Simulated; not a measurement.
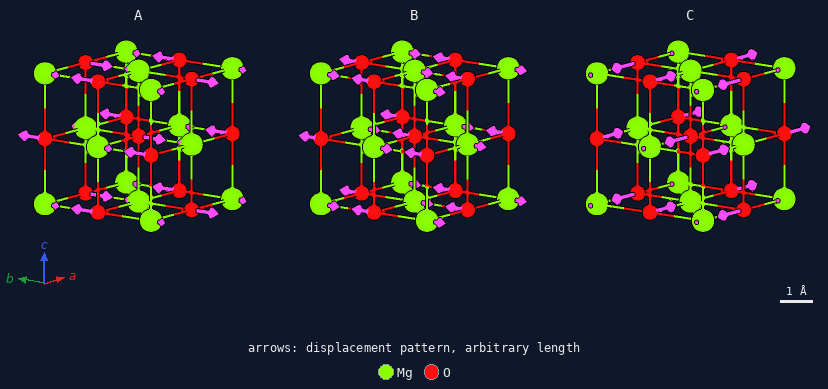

Three modes of crystalline MgO at the zone centre of a doubled cell, in no order (one member of each degenerate set). The pink arrows are the displacements of the atoms (eigenvector over the root of the mass), of arbitrary overall length and sign. Style: ball-and-stick. Shown: the conventional cell (2 times the calculation's cell), from a free direction. Lengths and directions refer to the drawn axes.

All numbers below come from an electronic-structure code, DFT PBE, scalar-relativistic, plane waves, PAW. Settings: plane-wave cutoff 420 eV; k-point mesh 8 × 8 × 6; occupations gaussian; smearing width 0.05 eV; no spin polarisation.

Frequencies are those without the non-analytic (LO–TO) term.

Question: Rank the modes by frequency, softest first.

Answer: B (365 cm⁻¹), A (418 cm⁻¹), C (526 cm⁻¹). B, triply degenerate: The O sublattice moves against the Mg sublattice, along b; it stretches the shortest Mg–O bonds (2.13 Å); the kinetic energy is shared as O 60 %, Mg 40 %. A, doubly degenerate: All motion is along b; atoms of one kind move against one another, with no net shift of any sublattice; it stretches the shortest Mg–O bonds (2.13 Å); the kinetic energy is shared as O 86 %, Mg 14 %. C, non-degenerate: All motion is along a; atoms of one kind move against one another, with no net shift of any sublattice; it stretches the shortest Mg–O bonds (2.13 Å); the kinetic energy is shared as O 99 %, Mg 1 %.

Timing: a run of the PBE phonon calculation behind this took 6 s of wall time on 2 threads of virtual AMD Turin (Zen 5), with a peak memory of 0.44 GiB. Launch command: `dft run input.yaml --threads 2 --pin off --max-ram 5120MiB --backend cpu --events-out ev --progress --plain --runs-dir out`. The host was shared, so the time is rough. The program was a development build.
